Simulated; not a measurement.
## SnO2: single-point calculation

SnO2 (P6₃/mmc, 6 atoms in the cell), computed with DFT, LDA, plane waves, PAW, no spin polarisation.

The structure derives from a Materials Project entry. Some settings of this run were made unusual or wrong on purpose. Figures and captions count atoms from 1; the log counts them from 0 in places.

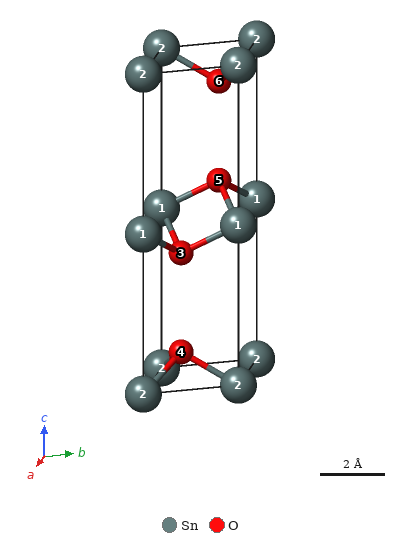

Fig. 1: The structure as given in the input (ball-and-stick view of the cell of the calculation, seen slightly off an axis; atoms are numbered from 1 in the order of the input).

Outcome:

```csv
quantity,value
outcome,converged
space group (tolerance 0.01 Å),P6₃/mmc (194)
electrons treated,52
free energy,−13978.9561 eV
Fermi energy,6.247 eV
gap on the k-point mesh,2.26 eV
pressure,−0.01 GPa
largest force (length of the vector),under 0.001 eV/Å
hardware,"1 thread of Arm Neoverse V2, 24 GiB of memory available, shared host"
wall time,28 s
peak memory,0.6 GiB
```

This input holds a deliberate fault: a mesh that breaks the symmetry (`kpoints.mp_grid.grid`). It hardly changed the energy here: the run converged to that of the sound run within 1 meV per atom. The program warns: the k-point mesh lowers the symmetry that the run can use.

Input:
```yaml
crystal:
  lattice:
    - [3.1699696622, 0.0, 0.0]
    - [-1.5849848311, 2.7452742567, 0.0]
    - [0.0, 0.0, 10.4142335761]
  atoms:
    - { symbol: Sn, position: [0.0, 0.0, 0.5] }
    - { symbol: Sn, position: [0.0, 0.0, 0.0] }
    - { symbol: O, position: [0.6666666667, 0.3333333333, 0.4048060823] }
    - { symbol: O, position: [0.6666666667, 0.3333333333, 0.0951939177] }
    - { symbol: O, position: [0.3333333333, 0.6666666667, 0.5951939177] }
    - { symbol: O, position: [0.3333333333, 0.6666666667, 0.9048060823] }
basis:
  ecutwfc: 420
kpoints:
  mp_grid: { grid: [12, 11, 5] }
hamiltonian:
  xc: lda
scf:
  occupations: { method: gaussian, width: 0.02 }
  max_iter: 80
output:
  forces: true
  eigenvalues: true
  stress: true
```

Launched with:
```bash
dft run input.yaml --threads 1 --pin off --max-ram 2560MiB --backend cpu --events-out ev --progress --plain --runs-dir out
```

Log:
```
Warning: crystal.symmetry: narrowed to the stabiliser of the k-point mesh — unitary ops 24 → 4; excluded 20 operations that carry a point of the 12×11×5 mesh (shift [0, 0, 0]) off the mesh (the run samples exactly the mesh kpoints.mp_grid names, as under crystal.symmetry.detect: false, and its converged state has the mesh's symmetry, not the crystal's; ε∞, the Born charges and the force constants of a linear response (`dielectric:` by the response, `phonons.method: dfpt`) are averaged over those of the crystal's operations that the state keeps within a tolerance, where `mesh_tensors`, `unaveraged_element` or `gamma_mean_max_change_ev_ang2` stands beside them; a row that `dielectric.field_direction` solves alone is averaged likewise, with nothing beside; a Γ-centred mesh of equal divisions is mapped onto itself by every operation and keeps the whole group, as does a half-shifted one under kpoints.further_shifts: images)
Engine: dft, aarch64-unknown-linux-gnu
Pseudopotentials: kind: paw
Pseudopotential: Sn, paw, valence charge 14, recommended cutoff 420 eV (normal), Sn.paw
Pseudopotential: O, paw, valence charge 6, recommended cutoff 420 eV (normal), O.paw
Functional definition: SPW92
  exchange = slater_x
  correlation = pw_c
Crystal: 6 atoms, lattice volume = 90.629 Å³
Basis set: ecut = 420 eV, 1763 PW (Γ)
Bands: 32, of which v1, the nominal top of the filled ones, is band 26 counted from 1 (25 counted from 0)
Symmetry: 4 space group operations
k-points: 201 of 660
Non-local potential: Sn, projectors of the file, l = 0: 2, l = 1: 2, l = 2: 2, l = 3: 2
Non-local potential: O, projectors of the file, l = 0: 2, l = 1: 2, l = 2: 1
PAW form: soft (Blöchl's): semilocal exchange-correlation on the pseudo side does not see the compensation charge
PAW frozen core: Sn, regenerated for the run's functional, and the local potential with it (the file was generated under x = pbe(κ = 0.804, μ = 0.2195149727645171), c = pbe(β = 0.06672455060314922))
PAW frozen core: O, regenerated for the run's functional, and the local potential with it (the file was generated under x = pbe(κ = 0.804, μ = 0.2195149727645171), c = pbe(β = 0.06672455060314922))
PAW one-centre angular grid: Sn, 590 points (default); XC on 64 Gauss nodes
PAW one-centre angular grid: O, 110 points (default); XC on 64 Gauss nodes
Initial density: superposition of atomic densities (neutral atoms: chi_scale 0, normalization atom), corrected by the library's trained network
Initial wavefunctions: pseudopotential atomic-orbital guess
Functional: x = slater, c = lda
SCF iter   1: F=—  HF=-13979.015847 eV  |F-HF|=—  |Δ(HF+E_count)|=         —  Δρ=1.61e-2  dr2=2.04e-1  ethr=1.77e-3  ⟨swp⟩=7.3  Hψ=30175  notcnv=0
preconditioner: auto → Resta (q_TF=auto, 2.487 Å⁻¹)  ε∞=3.3  [insulator: Δε(μ)=2.101 eV  Ē_g=18.690 eV  σ=0.020 eV  W_gap=1.00  n_scr=26 (ndim 8)  ℏωp=28.1 eV  f_vac=0.233  D(μ)=0.00/eV (n_scr^D=0)  ε∞_Penn≈3.3]
SCF iter   2: F=—  HF=-13978.959041 eV  |F-HF|=—  |Δ(HF+E_count)|=   5.68e-2  Δρ=4.60e-3  dr2=7.62e-3  ethr=3.92e-4  ⟨swp⟩=2.0  Hψ=10771  notcnv=0  defer=369
SCF iter   3: F=—  HF=-13978.956662 eV  |F-HF|=—  |Δ(HF+E_count)|=   2.38e-3  Δρ=1.89e-3  dr2=2.00e-3  ethr=1.46e-5  ⟨swp⟩=2.0  Hψ=12116  notcnv=0  defer=168
automatic band count: iteration 3 solves 31 bands in place of 32: the levels show a gap, and the empty bands left out lie too high to hold charge; the band table lists the bands solved (type scf.n_extra_bands for more)
SCF iter   4: F=—  HF=-13978.956087 eV  |F-HF|=—  |Δ(HF+E_count)|=   5.75e-4  Δρ=3.67e-4  dr2=1.36e-4  ethr=3.85e-6  ⟨swp⟩=2.0  Hψ=10667  notcnv=0  defer=168
SCF iter   5: F=—  HF=-13978.956093 eV  |F-HF|=—  |Δ(HF+E_count)|=   5.95e-6  Δρ=8.81e-5  dr2=1.01e-5  ethr=2.62e-7  ⟨swp⟩=2.5  Hψ=8292  notcnv=0  defer=168
SCF iter   6: F=—  HF=-13978.956099 eV  |F-HF|=—  |Δ(HF+E_count)|=   6.25e-6  Δρ=1.52e-5  dr2=2.24e-7  ethr=1.95e-8  ⟨swp⟩=2.0  Hψ=8225  notcnv=0  defer=168
SCF iter   7: F=-13978.956099 eV  HF=-13978.956099 eV  |F-HF|=6.15e-9  |Δ(HF+E_count)|=   2.08e-7  Δρ=3.31e-6  dr2=8.28e-9  ethr=1.92e-10  ⟨swp⟩=9.5  Hψ=28478  notcnv=0
SCF 1 converged in 7 iterations: F = -13978.956099 eV  dr2 = 8.28e-9
  greatest PAW one-centre occupation: 0.997 electrons in one spin orbital (limit 2), on the Sn atom at site 1 (counted from 0), in its partial waves of l = 2
SCF converged after 7 iterations
Free energy (F): -13978.956099 eV
Harris-Foulkes:  -13978.956099 eV  (|F-HF|=6.15e-9)
Internal energy: -13978.956099 eV  (E = F + TS)
E sigma→0 (E₀):  -13978.956099 eV
Fermi energy:    6.247055 eV
--- Per-component energies (eV) ---
  E_band       = -317.507427
  E_kinetic    = 1078.638999
  E_local      = -4720.560346  (includes V_loc(G=0)·N_el)
  E_nonlocal   = 149.809683
  E_hartree    = 2314.438323
  E_xc         = -1042.359574
  E_vxc        = -564.642069  (∫ρ·V_xc dr)
  E_paw        = -8599.014058  (= ΣΔE_a)
  E_vpaw       = -889.643053  (= ΣTr[D̂ρ^β])
  E_aug_tail   = 0.009870  (compensation charges beyond the density's cutoff)
  E_ewald      = -3161.156480
  E_core_change = 1.237482  (= ΣΔE_core)
  E_smearing   = -0.000000  (= −TS)
  E_closure    = 0.000000  (closes the sum)
  Σ components = -13978.956099   (vs F -13978.956099, Δ=0.00e0)
--- Forces (eV/Å), atoms counted from 1 ---
  atom   1  Sn     0.00000000     0.00000000     0.00000000
  atom   2  Sn     0.00000000     0.00000000    -0.00000000
  atom   3  O     -0.00003721     0.00001298    -0.00036233
  atom   4  O     -0.00003721     0.00001298     0.00036233
  atom   5  O      0.00003721    -0.00001298     0.00036233
  atom   6  O      0.00003721    -0.00001298    -0.00036233
  max |Σ_I F_I| component: 0.00e0 eV/Å
--- Stress (GPa, compression-positive) ---
        0.002192       0.000281       0.000000
        0.000281       0.002464       0.000000
        0.000000       0.000000      -0.038776
  P = ⅓ Tr σ = -0.0114 GPa (-0.114 kbar)
--- Band table (eV; the first three rows and the last of 201) ---
  k-point 0: bands = ["-14.8762", "-14.8741", "-14.5916", "-14.5916", "-14.5915", "-14.5915", "-14.3210", "-14.3210", "-14.3209", "-14.3209", "-12.9079", "-12.8696", "-11.0329", "-10.9665", "1.2597", "1.6358", "3.6477", "3.6477", "3.6788", "3.6788", "3.8355", "4.1906", "4.1906", "4.2224", "4.2224", "4.6184", "7.3758", "8.2507", "10.6084", "11.0282", "15.3308"]
  k-point 1: bands = ["-14.8760", "-14.8743", "-14.5916", "-14.5916", "-14.5915", "-14.5915", "-14.3210", "-14.3210", "-14.3209", "-14.3209", "-12.9043", "-12.8733", "-11.0265", "-10.9729", "1.2901", "1.5930", "3.6507", "3.6507", "3.6750", "3.6750", "3.9088", "4.1938", "4.1939", "4.2195", "4.2195", "4.5375", "7.4648", "8.1679", "10.6540", "10.9917", "15.3371"]
  k-point 2: bands = ["-14.8754", "-14.8748", "-14.5915", "-14.5915", "-14.5915", "-14.5915", "-14.3210", "-14.3210", "-14.3209", "-14.3209", "-12.8949", "-12.8831", "-11.0098", "-10.9893", "1.3743", "1.4889", "3.6579", "3.6579", "3.6668", "3.6668", "4.0989", "4.2021", "4.2021", "4.2115", "4.2115", "4.3364", "7.6881", "7.9537", "10.7660", "10.8939", "15.3494"]
  k-point 200: bands = ["-15.5058", "-15.5045", "-14.5115", "-14.5113", "-14.4668", "-14.4667", "-14.2731", "-14.2728", "-14.2030", "-14.2029", "-11.6338", "-11.6228", "-9.5790", "-9.5653", "-1.5186", "-1.4959", "0.5265", "0.5738", "1.7971", "1.8090", "3.5733", "3.6765", "4.5254", "4.5443", "4.7655", "4.8992", "10.6495", "10.7034", "12.4309", "12.6590", "15.1362"]
```
